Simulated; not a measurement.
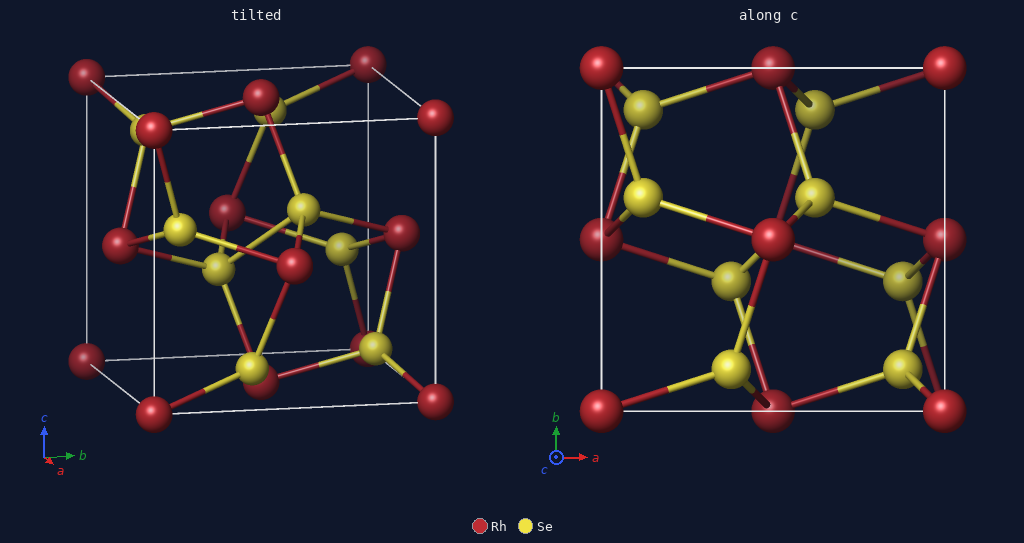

Structure drawing (ball-and-stick), viewed slightly off an axis and along the c axis. One conventional unit cell is framed, with atoms on its boundary repeated.

The lattice constants are a = 6.09 Å, b = 6.09 Å, c = 6.09 Å, α = 90.00°, β = 90.00°, γ = 90.00°.

Contacts drawn as bonds: Rh–Se up to 3.19 Å, Se–Se up to 2.78 Å (cut-off distances).

**What is the formula unit?**

RhSe$_{2}$. The cell holds 4 Rh, 8 Se, counting shared atoms by their share.

**Which space group does it belong to?**

Pa-3 (No. 205), with Rh on 4a and Se on 8c.

**Which textbook structure type do you recognise?**

Pyrite.

**What surrounds each Se atom?**

Three Rh and one Se in a distorted tetrahedral arrangement (about 2.5 Å to Rh, 2.6 Å to Se).

**Does the bonding give isolated units, chains, sheets or a framework?**

The bonds build a three-dimensional framework.

Origin of the cell: a structure as deposited in the Crystallography Open Database. The geometry comes from a coarse first relaxation with DFT PBE, scalar-relativistic, plane waves, PAW.

Timing: the PBE cell relaxation behind this (12 atoms in its input) took 96 s of wall time on one thread of Arm Neoverse V2, with a peak memory of 0.6 GiB. Launch command: `dft run input.yaml --threads 1 --pin off --max-ram 2560MiB --backend cpu --events-out ev --progress --plain --runs-dir out`. The host was shared with other jobs. The program was a development build.
